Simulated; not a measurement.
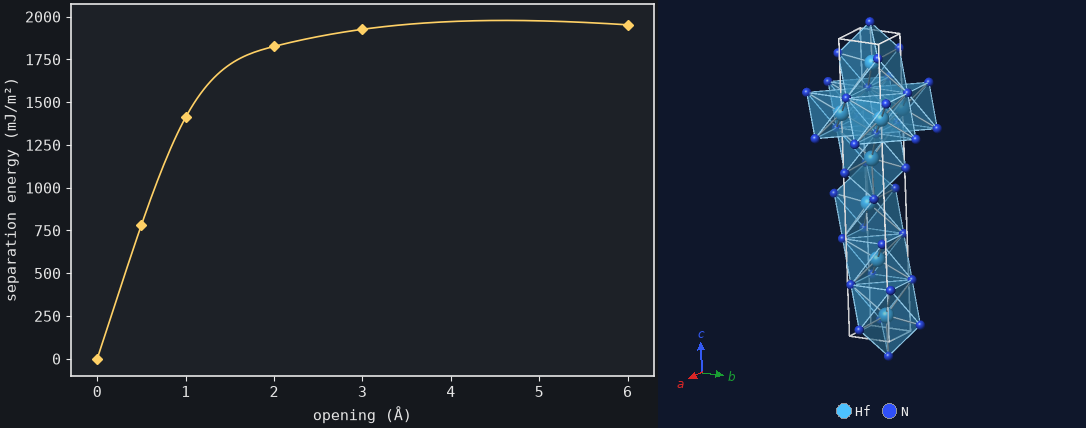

The figure shows the separation energy against opening for Hf₃N₄, space group R-3m (No. 166). The cell is drawn beside the plot.

Structure:
```yaml
crystal:
  lattice:
    - [-3.39470, 0.00000, 0.00000]
    - [-1.69735, -2.93989, 0.00000]
    - [-1.69735, -0.97996, 16.82704]
  atoms:
    - { symbol: Hf, position: [0.38906, 0.38906, 0.58281] }
    - { symbol: Hf, position: [0.88906, 0.88906, 0.08281] }
    - { symbol: Hf, position: [0.11094, 0.11094, 0.41719] }
    - { symbol: Hf, position: [0.61094, 0.61094, 0.91719] }
    - { symbol: Hf, position: [0.00000, 0.00000, 0.75000] }
    - { symbol: Hf, position: [0.50000, 0.50000, 0.25000] }
    - { symbol: N, position: [0.18906, 0.18906, 0.18282] }
    - { symbol: N, position: [0.68906, 0.68906, 0.68282] }
    - { symbol: N, position: [0.06612, 0.06612, 0.55165] }
    - { symbol: N, position: [0.56612, 0.56612, 0.05165] }
    - { symbol: N, position: [0.43388, 0.43388, 0.44835] }
    - { symbol: N, position: [0.93388, 0.93388, 0.94835] }
    - { symbol: N, position: [0.31094, 0.31094, 0.81718] }
    - { symbol: N, position: [0.81094, 0.81094, 0.31718] }
```

Method: rigid opening of a crystal across a plane by lengthening cell vector c along the normal, one cut a cell, unrelaxed, by plane-wave density functional theory with PAW datasets, free energies less that of the undisturbed cell; scalar-relativistic. Level: r2SCAN, no spin polarisation.

```
          setting                          value
      wave cutoff                         500 eV
           k mesh                          9×9×2
      occupations                       Gaussian
   smearing width                        0.05 eV
          k shift         (0, 0, 0) (mesh steps)
            start                        relaxed
height of the cut  0 (fraction of cell vector c)
```

From this curve and the settings, what does the calculation give for the traction and gap on the k mesh at the same points?

The traction goes from 0.00 GPa at opening 0.0 Å to 0.00 GPa at 6.0 Å, not monotonically, with a high of 17.58 GPa at 0.5 Å. The gap on the k mesh stays open and runs from 1.506 eV at opening 0.0 Å to 1.978 eV at 6.0 Å.

| opening (Å) | traction (GPa) | gap on the k mesh (eV) |
| --- | --- | --- |
| 0.0 | 0.00 | 1.506 |
| 0.5 | 17.58 | 1.617 |
| 1.0 | 8.19 | 1.831 |
| 2.0 | 1.86 | 1.942 |
| 3.0 | 0.44 | 1.967 |
| 6.0 | 0.00 | 1.978 |

Caveats: odd k mesh can miss points on the zone edge.

Time and hardware: 6 of the runs behind this (r2SCAN single point; inputs of 14 atoms) needed 96 s to 2.6 min of wall time each (median 2.2 min), on 2 threads of Intel Xeon at 2.5 GHz (Skylake/Cascade Lake). Launch command: `dft run input.yaml --threads 2 --pin off --max-ram 5120MiB --backend cpu --events-out ev --progress --plain --runs-dir out`. The hosts were shared with other jobs. The program was a development build.
